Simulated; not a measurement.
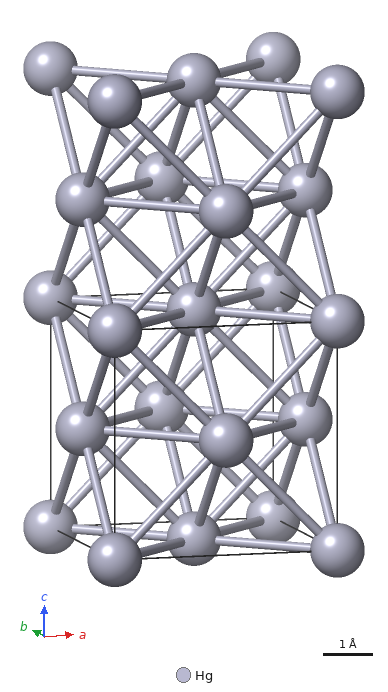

This is a symmetric starting cell of Hg. Style: ball-and-stick. Shown: the conventional cell (4 times the calculation's cell), repeated 1 × 1 × 2 with one cell outlined, slightly off an axis. Lengths and directions refer to the drawn axes.

Method: DFT PBEsol, scalar-relativistic, plane waves, PAW. Set-up: plane-wave cutoff 420 eV; k-point mesh 12 × 12 × 12; occupations gaussian; smearing width 0.05 eV; no spin polarisation.

The variant: All lengths are scaled by −2.5 % (volume −7.3 %), the atoms keeping their fractional coordinates. No relaxation follows. The starting cell wasn't computed here and needn't be at equilibrium, so the pressure needn't be due to the change alone.

Question: What is the effect?

Answer: The pressure is −2.1 GPa (not all of it need come from the change, since the unchanged cell can be under pressure at this level too). All forces vanish by symmetry. Near-neighbour distances before and after: Hg–Hg 3.383 → 3.299 Å. The space group stays Fm-3m (No. 225).

The changed structure in the same view:

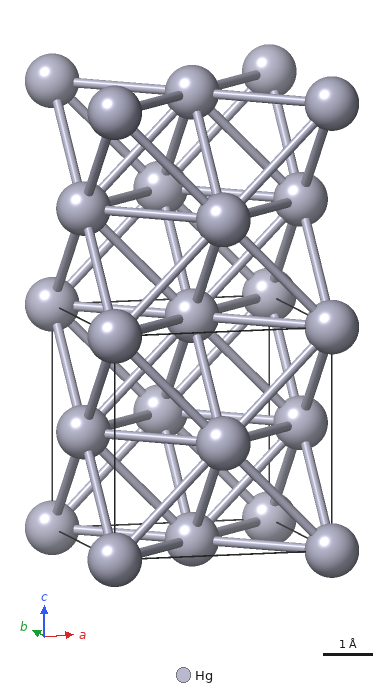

Run time: the PBEsol single point behind this took 2.2 s of wall time on one thread (processor not recorded). The command was `dft run input.yaml --threads 1 --pin off --max-ram 1331MiB --backend cpu --events-out ev --progress --plain --runs-dir out`. The program was a development build.
